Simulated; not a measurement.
System: Hg, space group R-3m (No. 166).

The cell holds 1 atoms.

Method: volume and cell lengths of one structure relaxed by several density functionals; plane waves with PAW datasets, Γ-centred k mesh. All runs: no spin polarisation.

- occupations: Gaussian
- smearing width: 0.1 eV

The space group named is that of the starting cell.

Describe the result: the volume by functional. The cases: PBE+D3(BJ); PBE; PBEsol.

PBE+D3(BJ) gives 25.08 Å³/atom, PBEsol 25.24 Å³/atom and PBE 29.52 Å³/atom.

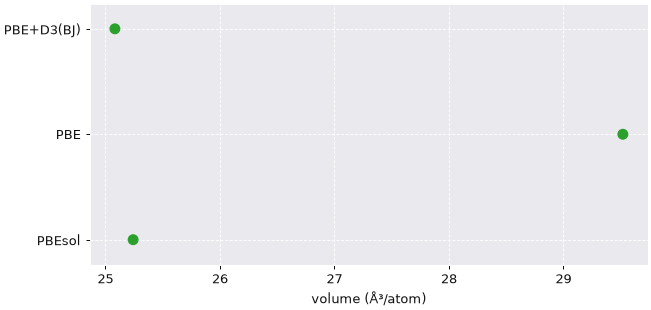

Time and hardware: 3 of the runs behind this took 18 to 89 s of wall time each, on one thread of Arm Neoverse V1. The hosts were shared with other jobs. The program was a development build.
